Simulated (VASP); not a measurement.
SnS2 (space group P-3m1, No. 164). Coordinates: the end point of a relaxation with VASP Kohn-Sham DFT of a periodic cell, PBEsol with D3, spin-orbit coupling, VASP PAW PBE potentials, recommended in VASP 6.6.1.

```cif
data_structure
_symmetry_space_group_name_H-M 'P 1'
_symmetry_Int_Tables_number 1
_cell_length_a 3.6393
_cell_length_b 3.6393
_cell_length_c 5.7093
_cell_angle_alpha 90.000
_cell_angle_beta 90.000
_cell_angle_gamma 120.000
_cell_volume 65.49
loop_
_atom_site_label
_atom_site_type_symbol
_atom_site_fract_x
_atom_site_fract_y
_atom_site_fract_z
_atom_site_occupancy
Sn1 Sn 0.00000 0.00000 0.00000 1
S1 S 0.66667 0.33333 0.74213 1
S2 S 0.33333 0.66667 0.25787 1
```

Describe how the polyhedra about Sn are linked (bonds: S–Sn below 2.9 Å).

Sn: SnS6 octahedron, sharing edges with six neighbours.

They form layers of edge-sharing octahedra parallel to (001).

Centre to centre across a shared edge: 3.64 Å.

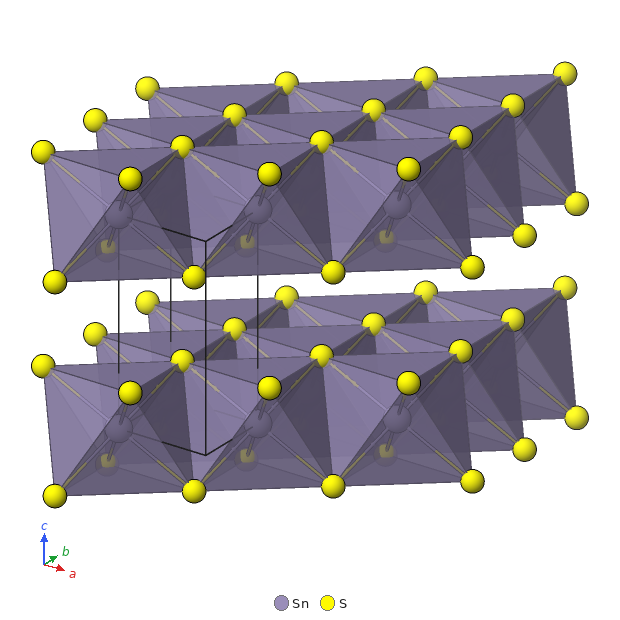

Polyhedra are drawn about Sn (bonds: S–Sn below 2.9 Å); other atoms are plain spheres.

Run time: the PBEsol+D3 cell relaxation with spin-orbit coupling behind this (3 atoms in its input) took 23 min (wall time) on one MPI rank of Intel Xeon Platinum 8559C (Emerald Rapids). Launch command: `mpirun -np 1 vasp_ncl > vasp.out`. The host was shared, so the time is rough.
